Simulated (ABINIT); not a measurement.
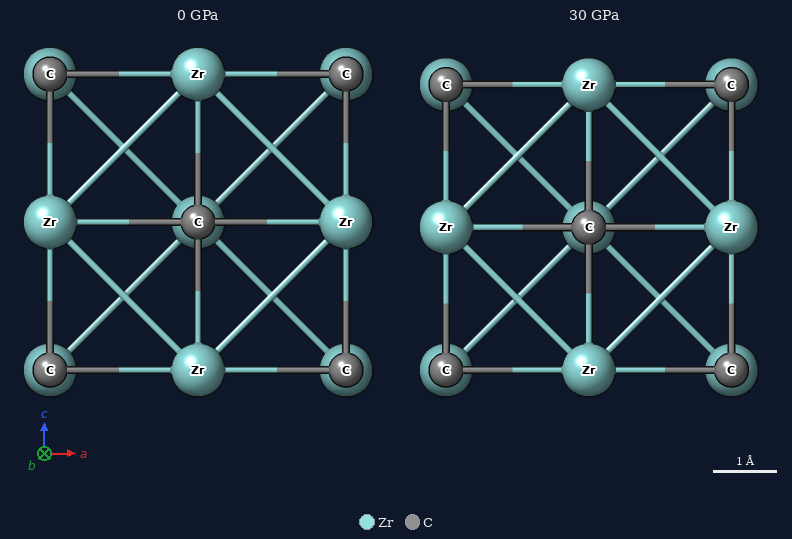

A crystal of ZrC (set up in Fm-3m), relaxed (cell and atoms) at several target pressures. The picture shows the first and the last member. The picture is a ball-and-stick view of the conventional cell (4 times the calculation's cell), seen along the b axis. Lengths and directions refer to the drawn axes.

Computed with ABINIT 10.8.3: PBE, JTH PAW PBE v2.0. (plane-wave cutoff 517 eV; k-point mesh 10 × 10 × 10; occupations fermi-dirac; smearing width 0.05 eV; no spin polarisation)

```json
{"pressure (GPa)": "0", "volume (Å³/atom)": "13.045", "a (Å)": "4.708"}
{"pressure (GPa)": "5", "volume (Å³/atom)": "12.767", "a (Å)": "4.674"}
{"pressure (GPa)": "10", "volume (Å³/atom)": "12.516", "a (Å)": "4.644"}
{"pressure (GPa)": "20", "volume (Å³/atom)": "?", "a (Å)": "?"}
{"pressure (GPa)": "30", "volume (Å³/atom)": "11.701", "a (Å)": "4.541"}
```

Question: Fill in the missing row.

Answer: Murnaghan's form V = V₀(1 + B′P/B₀)^(−1/B′), with V₀ = 13.045 Å³ from the row at zero pressure, fits the other rows with B₀ = 223 GPa and B′ = 3.78 (largest miss 0.000 Å³). At 20 GPa it gives 13.045 × (1 + 3.78 × 20/223)^(−1/3.78) = 12.075 Å³ per atom. The calculation gives 12.076 Å³/atom (a = 4.588 Å). The estimate is 0.001 Å³/atom too low. From the first member to the last: Zr–Zr 3.329 → 3.211 Å, C–Zr 2.354 → 2.270 Å.

The whole series:

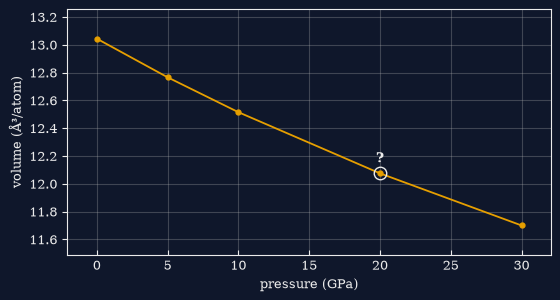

Whether another phase lies lower wasn't checked.

Timing: 5 timed runs behind this (PBE cell relaxation; inputs of 2 atoms) needed 49 to 66 s of wall time each (median 64 s), on one thread of Arm Neoverse V1. Launch command: `abinit run.abi > log 2>&1`. The hosts were shared with other jobs, which can slow a run.
